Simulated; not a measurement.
**What a change does: single-point calculation on Al$_{16}$O$_{23}$**

System: Al$_{16}$O$_{23}$ (defect cell, 39 atoms in the cell).
Method of the first run: DFT PBE, scalar-relativistic, plane waves, PAW, spin-polarised.

The structure derives from a Materials Project entry. Text and figures count atoms from 1; the logs count them from 0 in places.

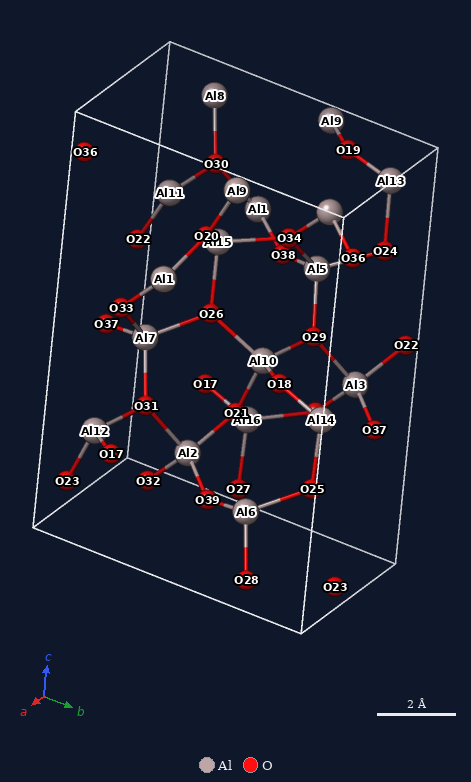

Fig. 1: The structure as given in the input (ball-and-stick view of the cell of the calculation, seen slightly off an axis; atoms are numbered from 1 in the order of the input). An atom can appear more than once, as a periodic image. Near neighbours in the periodic cell (some may lie outside the picture): Al has 4 O at 1.69 to 1.82 Å; Al has 3 O at 1.83 to 1.85 Å; O has 2 Al at 1.69 to 1.70 Å; O has 3 Al at 1.79 to 1.85 Å.

### Input, the first run
```yaml
crystal:
  lattice:
    - [4.835558, 2.752169, 4.924533]
    - [4.835559, -2.752169, -4.924533]
    - [-4.835559, 8.256506, -4.924533]
  atoms:
    - { symbol: Al, position: [0.9783641081, 0.3711756288, 0.68789955] }
    - { symbol: Al, position: [0.4855842051, 0.3669722509, 0.186156697] }
    - { symbol: Al, position: [0.2365434888, 0.8649559191, 0.4357305314] }
    - { symbol: Al, position: [0.7314862405, 0.8646737052, 0.9333977697] }
    - { symbol: Al, position: [0.316839111, 0.7097980219, 0.6879403312] }
    - { symbol: Al, position: [0.8193028203, 0.7006660083, 0.1861721336] }
    - { symbol: Al, position: [0.5708424937, 0.1992958858, 0.4357432069] }
    - { symbol: Al, position: [0.0688363454, 0.2019808212, 0.9333801121] }
    - { symbol: Al, position: [0.0153602885, 0.6129586907, 0.9690034977] }
    - { symbol: Al, position: [0.5269916299, 0.6146482287, 0.478008515] }
    - { symbol: Al, position: [0.2975638722, 0.1481725013, 0.7240887192], spin: 0.2 }
    - { symbol: Al, position: [0.7740750859, 0.1148820314, 0.2243513822] }
    - { symbol: Al, position: [0.3562191852, 0.9537677266, 0.9689345334] }
    - { symbol: Al, position: [0.8634808824, 0.9511191191, 0.4780219924] }
    - { symbol: Al, position: [0.5761934389, 0.4267141371, 0.7241162423], spin: 0.2 }
    - { symbol: Al, position: [0.1095378677, 0.4503107506, 0.2242996451] }
    - { symbol: O, position: [0.9896315446, 0.2496579212, 0.2392209765] }
    - { symbol: O, position: [0.743831439, 0.7506810578, 0.4944209406] }
    - { symbol: O, position: [0.2205566876, 0.7474445771, 0.9678091102] }
    - { symbol: O, position: [0.8449141496, 0.4664174754, 0.7941019937], spin: 0.2 }
    - { symbol: O, position: [0.3714766771, 0.4892489231, 0.295867286] }
    - { symbol: O, position: [0.1275016633, 0.9968794073, 0.5456002509], spin: 0.2 }
    - { symbol: O, position: [0.6160289805, 0.9842507743, 0.0447442673] }
    - { symbol: O, position: [0.3279516449, 0.9494984568, 0.7941176261], spin: 0.2 }
    - { symbol: O, position: [0.8067004598, 0.9244861786, 0.2958708162] }
    - { symbol: O, position: [0.5487682999, 0.418214952, 0.5456036404], spin: 0.2 }
    - { symbol: O, position: [0.0605995372, 0.4288090788, 0.0447025497] }
    - { symbol: O, position: [0.86521422, 0.7415820727, 0.0400737212] }
    - { symbol: O, position: [0.3658036845, 0.7377464157, 0.5401059822] }
    - { symbol: O, position: [0.1208446145, 0.2468213316, 0.7899290564], spin: 0.2 }
    - { symbol: O, position: [0.6163384306, 0.2397707843, 0.2900174228] }
    - { symbol: O, position: [0.2986353354, 0.1749160576, 0.0400582613] }
    - { symbol: O, position: [0.8024750554, 0.1744514912, 0.540080091] }
    - { symbol: O, position: [0.5431856545, 0.6691914242, 0.7899271011], spin: 0.2 }
    - { symbol: O, position: [0.0503749119, 0.6737427641, 0.2900024983] }
    - { symbol: O, position: [0.8757990149, 0.0084499801, 0.8841782861] }
    - { symbol: O, position: [0.3890065775, -0.0026912135, 0.3862218437] }
    - { symbol: O, position: [0.1217576066, 0.5200646297, 0.6416287913] }
    - { symbol: O, position: [0.633099641, 0.500106857, 0.1331150685] }
magnetization:
  spin_polarized: true
basis:
  ecutwfc: 420
  fft_grid_basis: typed
kpoints:
  mp_grid: { grid: [2, 2, 2] }
hamiltonian:
  xc: pbe
  pseudopotentials: { kind: paw }
scf:
  occupations: { method: gaussian, width: 0.05 }
output:
  forces: true
  stress: false
  eigenvalues: true
  bader: true
  write_density: true
  volumetric_format: npy
  populations: true
```

Command:
```bash
dft run input.yaml --threads 4 --pin off --max-ram 10240MiB --backend cpu --events-out ev --progress --plain --runs-dir out
```

Hardware: 4 threads of Arm Neoverse V1, 24 GiB of memory available, shared host.

### Output, shortened to warnings, some set-up lines, iterations and results (the first run)
```
WARN: the starting moments were not kept: the SCF closed with an absolute magnetisation of 8.1e-6 μB, where they sum to 1.6 μB in size (8 sites). That is at most 0.1 of that sum. Measured as dr2_m measures the in/out step, that magnetisation stands 5.6e-12 eV from none, at or under the dr2_threshold of 1.0e-7 eV: it is no larger than a step whose dr2_m would equal this threshold. The system may …
Basis set: ecut = 420 eV, 10237 PW (Γ), exchange–correlation on 100×100×144 points (8 copies of the dense FFT grid, shifted against one another)
Symmetry: 1 space group operations
k-points: 8
Initial density: superposition of atomic densities (chi_scale 0.1, normalization cell, long waves kept (reshape's long-wave potential 0.23 eV rms))
[...]
SCF iter   1: F=—  HF=-21727.291996 eV  |F-HF|=—  |Δ(HF+E_count)|=         —  Δρ=6.16e-2 (↑5.65e-2 ↓6.16e-2)  dr2=7.68e1  dr2_m=1.90e-1  M=0.000 μB ∫|m|=0.197 μB  β_m=0.30  …
SCF iter   2: F=—  HF=-21709.411688 eV  |F-HF|=—  |Δ(HF+E_count)|=    1.79e1  Δρ=2.64e-2 (↑2.38e-2 ↓2.64e-2)  dr2=1.49e1  dr2_m=9.85e-2  M=0.000 μB ∫|m|=0.158 μB  β_m=0.30  …
SCF iter   3: F=—  HF=-21706.256153 eV  |F-HF|=—  |Δ(HF+E_count)|=    3.16e0  Δρ=1.57e-2 (↑1.57e-2 ↓1.51e-2)  dr2=2.49e0  dr2_m=5.24e-2  M=0.000 μB ∫|m|=0.126 μB  β_m=0.30  …
SCF iter   4: F=—  HF=-21706.165818 eV  |F-HF|=—  |Δ(HF+E_count)|=   9.03e-2  Δρ=3.22e-3 (↑3.22e-3 ↓3.18e-3)  dr2=8.76e-2  dr2_m=2.76e-2  M=0.000 μB ∫|m|=0.098 μB  β_m=0.30  …
SCF iter   5: F=—  HF=-21706.202756 eV  |F-HF|=—  |Δ(HF+E_count)|=   3.69e-2  Δρ=2.23e-3 (↑2.23e-3 ↓2.12e-3)  dr2=2.15e-2  dr2_m=1.50e-2  M=0.000 μB ∫|m|=0.077 μB  β_m=0.30  …
[... 6 lines ...]
SCF iter  12: F=—  HF=-21706.246617 eV  |F-HF|=—  |Δ(HF+E_count)|=   1.10e-6  Δρ=5.48e-6 (↑5.48e-6 ↓5.34e-6)  dr2=5.58e-7  dr2_m=2.37e-9  M=0.000 μB ∫|m|=0.000 μB  β_m=0.66  …
SCF iter  13: F=—  HF=-21706.246617 eV  |F-HF|=—  |Δ(HF+E_count)|=   8.44e-8  Δρ=1.10e-6 (↑9.56e-7 ↓1.10e-6)  dr2=3.43e-8  dr2_m=1.40e-9  M=0.000 μB ∫|m|=0.000 μB  β_m=0.83  …
SCF iter  14: F=—  HF=-21706.246617 eV  |F-HF|=—  |Δ(HF+E_count)|=   5.93e-8  Δρ=3.63e-7 (↑3.42e-7 ↓3.63e-7)  dr2=1.65e-9  dr2_m=3.19e-10  M=0.000 μB ∫|m|=0.000 μB  β_m=0.87  …
SCF iter  15: F=-21706.246617 eV  HF=-21706.246617 eV  |F-HF|=4.95e-10  |Δ(HF+E_count)|=   2.51e-9  Δρ=2.11e-7 (↑2.11e-7 ↓2.03e-7)  dr2=6.46e-10  dr2_m=1.27e-11  M=0.000 μB …
SCF 1 converged in 15 iterations: F = -21706.246617 eV  dr2 = 6.46e-10
WARN: the starting moments were not kept: the SCF closed with an absolute magnetisation of 8.1e-6 μB, where they sum to 1.6 μB in size (8 sites). That is at most 0.1 of that sum. Measured as dr2_m measures the in/out step, that magnetisation stands 5.6e-12 eV from none, at or under the …
SCF converged after 15 iterations
Magnetization: 0.0000 μB (93.0000 up, 93.0000 down)
Absolute magnetization: 0.0000 μB (∫|ρ↑−ρ↓|, with the PAW one-centre terms)
Spin contamination: 0.0000 ħ² per cell (⟨S²⟩ above its minimum at these occupations)
[...]
```

The input of the second run differs as follows (lines with − go, lines with + come):
```diff
+total_charge: 1
```

How does the second run compare with the first run?

The total energies belong to different systems, so their difference says nothing on which is more stable or more accurate. The gap on the mesh goes from 3.66 to 0.07 eV. The net moment of the cell goes from 0.00 to 0.99 μB. The largest force goes from 0.026 to 2.719 eV/Å. A charged cell is computed with a uniform neutralising background, so its energy and pressure depend on the cell and aren't those of a real crystal. The SCF takes 21 iterations against 15.

### Output, shortened to warnings, some set-up lines, iterations and results (the second run)
```
Basis set: ecut = 420 eV, 10237 PW (Γ), exchange–correlation on 100×100×144 points (8 copies of the dense FFT grid, shifted against one another)
Symmetry: 1 space group operations
k-points: 8
Initial density: superposition of atomic densities (chi_scale 0.1, normalization cell, long waves kept (reshape's long-wave potential 0.23 eV rms))
[...]
SCF iter   1: F=—  HF=-21735.345235 eV  |F-HF|=—  |Δ(HF+E_count)|=         —  Δρ=6.71e-2 (↑6.26e-2 ↓6.71e-2)  dr2=9.35e1  dr2_m=2.22e-1  M=0.977 μB ∫|m|=1.068 μB  β_m=0.30  …
SCF iter   2: F=—  HF=-21713.098675 eV  |F-HF|=—  |Δ(HF+E_count)|=    2.22e1  Δρ=2.72e-2 (↑2.52e-2 ↓2.72e-2)  dr2=1.72e1  dr2_m=1.05e-1  M=1.000 μB ∫|m|=1.069 μB  β_m=0.30  …
SCF iter   3: F=—  HF=-21709.457903 eV  |F-HF|=—  |Δ(HF+E_count)|=    3.64e0  Δρ=1.77e-2 (↑1.71e-2 ↓1.77e-2)  dr2=3.98e0  dr2_m=6.64e-2  M=0.453 μB ∫|m|=0.559 μB  β_m=0.30  …
SCF iter   4: F=—  HF=-21709.371395 eV  |F-HF|=—  |Δ(HF+E_count)|=   8.65e-2  Δρ=1.14e-2 (↑1.14e-2 ↓1.14e-2)  dr2=1.93e0  dr2_m=3.46e-2  M=1.000 μB ∫|m|=1.045 μB  β_m=0.30  …
SCF iter   5: F=—  HF=-21709.413084 eV  |F-HF|=—  |Δ(HF+E_count)|=   4.17e-2  Δρ=4.58e-3 (↑4.27e-3 ↓4.58e-3)  dr2=5.88e-1  dr2_m=1.91e-2  M=1.000 μB ∫|m|=1.043 μB  β_m=0.30  …
[... 12 lines ...]
SCF iter  18: F=—  HF=-21709.379000 eV  |F-HF|=—  |Δ(HF+E_count)|=   5.70e-8  Δρ=3.26e-6 (↑3.26e-6 ↓2.65e-6)  dr2=2.75e-8  dr2_m=3.72e-8  M=0.994 μB ∫|m|=1.042 μB  β_m=0.64  …
SCF iter  19: F=—  HF=-21709.379000 eV  |F-HF|=—  |Δ(HF+E_count)|=   4.04e-8  Δρ=2.20e-6 (↑1.85e-6 ↓2.20e-6)  dr2=9.86e-8  dr2_m=4.08e-9  M=0.994 μB ∫|m|=1.042 μB  β_m=0.53  …
SCF iter  20: F=—  HF=-21709.379000 eV  |F-HF|=—  |Δ(HF+E_count)|=  7.60e-10  Δρ=6.25e-7 (↑6.25e-7 ↓5.74e-7)  dr2=7.55e-9  dr2_m=8.92e-10  M=0.994 μB ∫|m|=1.042 μB  β_m=0.60  …
SCF iter  21: F=-21709.379000 eV  HF=-21709.379000 eV  |F-HF|=1.96e-9  |Δ(HF+E_count)|=   1.58e-9  Δρ=4.25e-7 (↑2.73e-7 ↓4.25e-7)  dr2=2.45e-9  dr2_m=1.28e-10  M=0.994 μB …
SCF 1 converged in 21 iterations: F = -21709.379000 eV  dr2 = 2.45e-9
SCF converged after 21 iterations
Magnetization: 0.9941 μB (92.9971 up, 92.0029 down)
Absolute magnetization: 1.0483 μB (∫|ρ↑−ρ↓|, with the PAW one-centre terms)
Spin contamination: 0.0040 ħ² per cell (⟨S²⟩ above its minimum at these occupations)
Per-site moments (μB) at R_I (Å): [(5.877885038485226e-5, 0.6998087668262617), (3.285563941507956e-5, 0.699134478563303), (-4.157665937548963e-5, 0.6971118652046868), (0.00010877343834149935, 0.7005691702901048), (5.9898229759779603e-5, 0.6997513910881604), (3.2834148156049425e-5, …
Free energy (F): -21709.379000 eV
Harris-Foulkes:  -21709.379000 eV  (|F-HF|=1.96e-9)
Internal energy: -21709.372797 eV  (E = F + TS)
E sigma→0 (E₀):  -21709.375899 eV
Entropy (-TS):   -0.006203 eV (-0.159 meV/atom)
Fermi energy:    2.795943 eV
--- Per-component energies (eV) ---
  E_band       = -675.266376
  E_kinetic    = 4475.998707
  E_local      = -11518.830386  (includes V_loc(G=0)·N_el)
  E_nonlocal   = 1260.595970
  E_hartree    = 4323.374774
  E_xc         = -2343.253187
  E_vxc        = -2641.217700  (∫ρ·V_xc dr)
  E_paw        = -11130.669785  (= ΣΔE_a)
  E_vpaw       = -898.619956  (= ΣTr[D̂ρ^β])
  E_aug_tail   = 0.058035  (compensation charges beyond the density's cutoff)
[...]
```

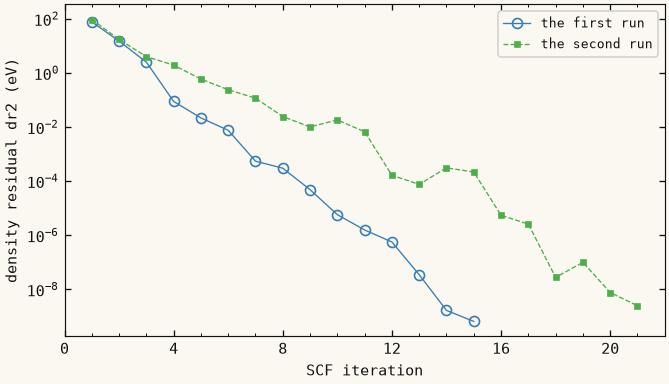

Fig. 2: Convergence of the two runs: density residual dr2 against the SCF iteration. The first run takes 15 iterations in all, and the second run takes 21.

### The two runs side by side

| quantity | the first run | the second run |
| --- | --- | --- |
| outcome | converged | converged |
| free energy per atom (eV) | −556.5704 | −556.6507 |
| gap on the mesh (eV) | 3.66 | 0.07 |
| net moment of the cell (μB) | 0.00 | 0.99 |
| absolute moment of the cell (μB) | 0.00 | 1.05 |
| largest force (eV/Å) | 0.026 | 2.719 |
| SCF iterations | 15 | 21 |
| irreducible k-points | 8 | 8 |
| plane waves at Γ | 10237 | 10237 |
| wall time (shared host) | 2.7 min | 2.8 min |

For the first run: Warnings: some starting moments were not kept. For the second run: The cell is charged and computed with a neutralising background, so its energy and pressure depend on the cell and aren't those of a real crystal.
